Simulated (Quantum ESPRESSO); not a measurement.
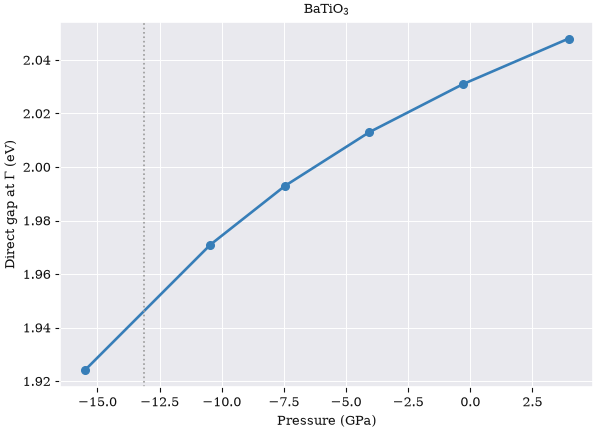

Direct gap at Γ. One run is left out (dotted line).

System: BaTiO₃, space group Amm2 (No. 38), 5 atoms in the primitive cell. The cell is scaled at fixed shape and fractional positions. At 12.87 Å³/atom, a = 3.99 Å, b = 4.02 Å, c = 4.02 Å, α = 89.83°, β = 90.00°, γ = 90.00°. Quantum ESPRESSO; LDA, GBRV 1.5 LDA, no spin polarisation, no spin-orbit coupling, 7×7×7 k mesh, 612 eV cutoff, Fermi-Dirac smearing of 0.05 eV.

| pressure | Γ (eV) | volume (Å³/atom) |
| --- | --- | --- |
| −15.5 GPa | 1.92 | 13.64 |
| −10.5 GPa | 1.97 | 13.12 |
| −7.4 GPa | 1.99 | 12.87 |
| −4.1 GPa | 2.01 | 12.61 |
| −0.3 GPa | 2.03 | 12.35 |
| 4.0 GPa | 2.05 | 12.10 |

> What does the missing run, at −13.1 GPa, give?

A fit through the other points gives 1.95 eV at Γ (a straight line). The run itself gives 1.95 eV, within 0.01 eV of the estimate.

> What is the pressure coefficient?

A straight line through the points has a slope of +6 at Γ (meV per GPa).

The smallest gap over all k points computed is 1.76, 1.80, 1.84, 1.89, 1.93, 1.97 and 2.02 eV in turn; it lies up to 0.16 eV under the lowest value plotted. LDA, GGA and most meta-GGA functionals understate gaps. A mesh with an odd division misses points of the zone boundary, where a smaller gap can lie.

Cost: 7 timed runs behind this (LDA single point; inputs of 5 atoms) took 28 to 40 s of wall time each (median 39 s), on 2 MPI ranks of Arm Neoverse V2. Launch command: `OMP_NUM_THREADS=1 mpirun -n 2 pw.x -nk 2 -in pw.in > pw.out`. The hosts were shared with other jobs. The version of Quantum ESPRESSO was 7.5.
